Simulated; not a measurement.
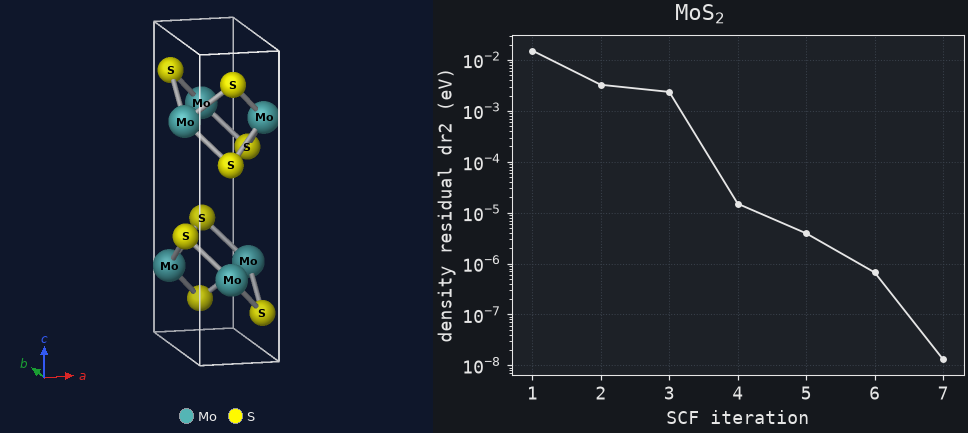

Beside the plot: the structure in its conventional cell.

The plot shows the SCF iterations of a calculation: density residual dr2. The starting density is a sum of atomic densities corrected by a trained network.

MoS₂ (6 atoms in the cell), run with an electronic-structure code.

```
crystal:
  lattice:
    - [3.1492859261, 0.0, 0.0]
    - [-1.5746429631, 2.7273616158, 0.0]
    - [0.3628165869, 0.0, 12.0938862292]
  atoms:
    - { symbol: Mo, position: [0.6691595003, 0.3381303089, 0.249975865] }
    - { symbol: Mo, position: [0.3308404997, 0.6618696911, 0.750024135] }
    - { symbol: S, position: [0.321711248, 0.6714898656, 0.3794271089] }
    - { symbol: S, position: [0.6500289416, 0.3285104992, 0.8794763956] }
    - { symbol: S, position: [0.3499710584, 0.6714895008, 0.1205236044] }
    - { symbol: S, position: [0.678288752, 0.3285101344, 0.6205728911] }
basis:
  ecutwfc: 420
  ecutrho_ratio: 1
kpoints:
  mp_grid: { grid: [12, 12, 4] }
hamiltonian:
  xc: pbe
  dispersion: d3bj
scf:
  occupations: { method: gaussian, width: 0.02 }
  max_iter: 75
output:
  forces: true
  eigenvalues: true
  stress: true
```

Launched with:
```bash
dft run input.yaml --threads 1 --pin off --max-ram 2560MiB --backend cpu --events-out ev --progress --plain --runs-dir out
```

**Was self-consistency reached?**

It converged, after 7 iterations. The residual falls at every step. From the first spectrum the program read the system as an insulator and chose the Resta preconditioner.

**Is anything amiss with this input?**

The input holds an odd setting (a density cutoff under four times that of the waves). The SCF closed; whether the result suffers isn't judged here.
